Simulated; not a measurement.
System: Zn.

How it was computed, with an electronic-structure code: structures of one element relaxed from several starts, energies per atom over the lowest found; plane waves with PAW datasets, scalar-relativistic, 0 K, zero pressure, differences under 4 meV/atom not resolved, mostly without spin and no moment found where it was tried; k meshes differ from cell to cell, which blurs steps of a few meV. Level: r2SCAN.

- wave cutoff: 500 eV

The lowest cell of each common structure type is shown, the nine lowest types at most, among those that were run; symmetric cells are held by their symmetry and may be saddle points.

Describe the result: the energies of relaxed structures above the lowest found. The cases: fcc; 9R (Sm type); simple cubic; dhcp; beta-tin; omega; hcp; bcc; A15.

The lowest is hcp; among the types shown, next come 9R (Sm type) and dhcp, from 7.7 meV/atom up. In rising order: hcp (0.0); 9R (Sm type) (7.7) and dhcp (10.9), within 4 of each other; fcc (36.1); A15 (41.1); bcc (104.1); omega (119.6); beta-tin (240.5); simple cubic (301.8), in meV/atom.

```
   structure  energy above the lowest (meV/atom)  volume per atom (Å³)
         fcc                                36.1                 14.31
9R (Sm type)                                 7.7                 14.63
simple cubic                               301.8                 17.23
        dhcp                                10.9                 14.54
    beta-tin                               240.5                 16.43
       omega                               119.6                 14.68
         hcp                                 0.0                 14.54
         bcc                               104.1                 14.42
         A15                                41.1                 14.50
```

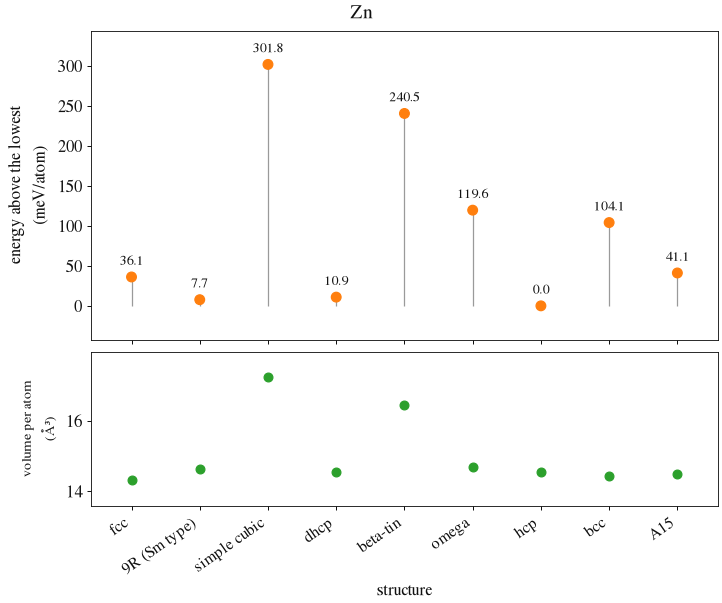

Caveats: the lowest cell of this level need not be the phase observed; 5 cells of other types, from 33 meV/atom up, lie in this range and aren't shown.

Cost: 16 of the runs behind this (r2SCAN cell relaxation) took 15 s to 36 min of wall time each (median 2.4 min), on 1 to 4 threads (processor not recorded). The program was a development build.
